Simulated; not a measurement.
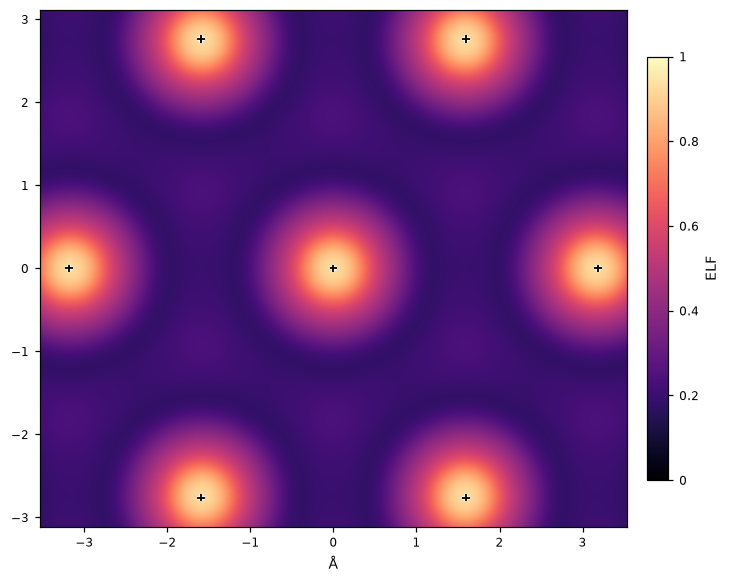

The ELF on a plane through atoms (crosses mark nuclei in the plane).

Level of theory: DFT PBE, scalar-relativistic, plane waves, PAW.

Candidates:
A. FeO, a = 4.31 Å, b = 4.31 Å, c = 4.31 Å, α = 90.00°, β = 90.00°, γ = 90.00°. Space group Fm-3m; spin-polarised.
B. Cs, a = 5.49 Å, b = 5.49 Å, c = 8.95 Å, α = 90.00°, β = 90.00°, γ = 120.00°. Space group P6₃/mmc; a cell that goes back to a database of computed crystals (as listed there, or changed since), not necessarily the ambient phase.
C. Cd, a = 4.51 Å, b = 4.51 Å, c = 4.51 Å, α = 90.00°, β = 90.00°, γ = 90.00°. Space group Fm-3m; a cell that goes back to a database of computed crystals (as listed there, or changed since), not necessarily the ambient phase.

Which system is this?

Candidate C: Cd on the (111) plane of the conventional cell, which holds Cd. Cd–Cd (3.19 Å): the ELF is about 0.20 at the midpoint; no localised pair shows between them.

Run times: 3 timed runs behind this (PBE cell relaxation) needed 9.6 to 36 s of wall time each, on 1 to 4 threads of Arm Neoverse V1. The hosts were shared with other jobs. The program was a development build.
